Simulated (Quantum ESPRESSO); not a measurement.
**Energy of Br along an even scaling of the cell**

System: Br (I4/mmm, 1 atom in the cell).
Method: Kohn-Sham DFT of a periodic cell, PBE, SSSP 1.3 efficiency PBE, no spin polarisation (Quantum ESPRESSO 7.5).

The 7 runs differ only in the geometry, by an even scaling of the cell at fixed fractional positions. The structure derives from a Materials Project entry.

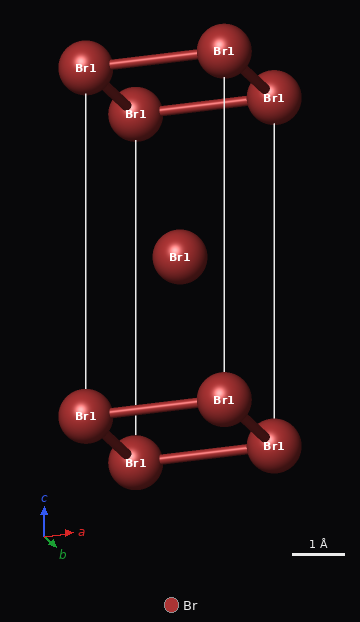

Figure 1. The structure of run 4 (ball-and-stick view of the cell 2 times as large as that of the calculation, set on its symmetry axes, seen at an oblique angle; atoms are numbered from 1 in the order of the input).

## The input of run 4
```
&CONTROL
  calculation = 'scf'
  prefix = 'pwscf'
  outdir = './tmp'
  pseudo_dir = './pseudo'
  tprnfor = .true.
  tstress = .true.
  disk_io = 'low'
/
&SYSTEM
  ibrav = 0
  nat = 1
  ntyp = 1
  ecutwfc = 55
  ecutrho = 440
  nbnd = 9
  occupations = 'smearing'
  smearing = 'fd'
  degauss = 0.00367493
/
&ELECTRONS
  conv_thr = 2d-10
  electron_maxstep = 120
  mixing_beta = 0.5
/
ATOMIC_SPECIES
Br    79.9040 br_pbe_v1.4.uspp.F.UPF
CELL_PARAMETERS angstrom
  -1.4234917050    1.4234917050    3.5775173700
   1.4234917050   -1.4234917050    3.5775173700
   1.4234917050    1.4234917050   -3.5775173700
ATOMIC_POSITIONS crystal
Br     0.0000000000    0.0000000000    0.0000000000
K_POINTS automatic
13 13 13 0 0 0
```

## File pp_density.in of run 4
```
&INPUTPP
  prefix = 'pwscf'
  outdir = './tmp'
  filplot = 'density.dat'
  plot_num = 0
/
&PLOT
  nfile = 1
  filepp(1) = 'density.dat'
  iflag = 3
  output_format = 6
  fileout = 'density.cube'
/
```

## File pp_potential.in of run 4
```
&INPUTPP
  prefix = 'pwscf'
  outdir = './tmp'
  filplot = 'potential.dat'
  plot_num = 11
/
&PLOT
  nfile = 1
  filepp(1) = 'potential.dat'
  iflag = 3
  output_format = 6
  fileout = 'potential.cube'
/
```

Command:
```bash
OMP_NUM_THREADS=1 pw.x -in pw.in > pw.out
OMP_NUM_THREADS=1 pp.x -in pp_density.in > pp_density.out
OMP_NUM_THREADS=1 pp.x -in pp_potential.in > pp_potential.out
```

Lattice vectors (Å) and fractional positions of run 4:
```
  -1.423492    1.423492    3.577517
   1.423492   -1.423492    3.577517
   1.423492    1.423492   -3.577517
Br  0.000000  0.000000  0.000000
```

Run 3 has the same physical settings and fractional positions; its lattice vectors (Å) are:
```
  -1.413938    1.413938    3.553506
   1.413938   -1.413938    3.553506
   1.413938    1.413938   -3.553506
```

## Results, with one run withheld

| run | volume per atom (Å³) | free energy per atom, from the lowest run given (meV) | pressure (GPa) |
| --- | --- | --- | --- |
| 1 | 27.257 | 35.35 | 4.27 |
| 2 | 27.837 | 21.84 | 3.22 |
| 3 | 28.417 | ? | ? |
| 4 | 28.997 | 5.21 | 1.45 |
| 5 | 29.577 | 1.34 | 0.71 |
| 6 | 30.157 | 0.00 | 0.05 |
| 7 | 30.737 | 0.91 | −0.54 |

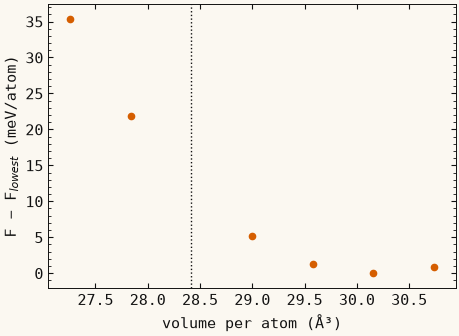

Figure 2. Free energy per atom of the runs given; the dotted line marks run 3.

Estimate the energy of run 3 from the others.

A cubic polynomial in V^(−2/3) (the Birch–Murnaghan form), fitted to the 6 runs given, misses them by under 0.01 meV per atom. With x = V^(−2/3) − 0.10582 Å⁻², it reads F = 4.7428 + 3534.8 x + 6.6662e+05 x² + 3.3402e+06 x³ (meV per atom). At run 3 it gives 11.93 meV per atom, and the run itself gives 11.92. The slope of the fit gives a pressure −dF/dV of 2.28 GPa there, and the run prints 2.28 GPa. The fit has its minimum at 30.201 Å³ per atom, where V d²F/dV² gives 32.1 GPa. Cell shape and fractional positions are held, so this is the stiffness under even scaling; the relaxed bulk modulus wasn't computed and can be far lower in a crystal of layers, chains or molecules like this one.

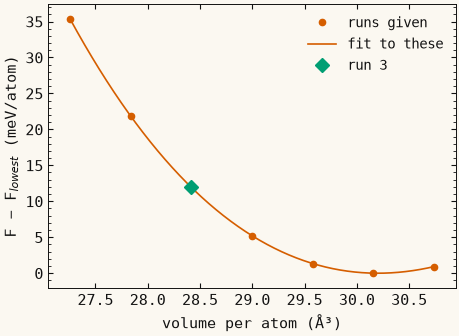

Figure 3. The fit and the withheld run.

## Some lines of the output (run 3)
```
[...]
     unit-cell volume          =     191.7672 (a.u.)^3
     number of k points=   196  Fermi-Dirac smearing, width (Ry)=  0.0037
     total energy              =     -46.83176124 Ry
     total energy              =     -46.83160987 Ry
     total energy              =     -46.83172279 Ry
     total energy              =     -46.83172433 Ry
     total energy              =     -46.83172444 Ry
     total energy              =     -46.83172445 Ry
     the Fermi energy is     3.9318 ev
!    total energy              =     -46.83172445 Ry
     The total energy is F=E-TS. E is the sum of the following terms:
     Computing stress (Cartesian axis) and pressure
          total   stress  (Ry/bohr**3)                   (kbar)     P=       22.80
```

Notes: The cell holds an odd number of electrons but the run has no spin polarisation.

Run times: 7 timed runs behind this (PBE single point) took 47 to 57 s of wall time each (median 56 s), on one thread of Arm Neoverse V1. The hosts were shared, so the times are rough.
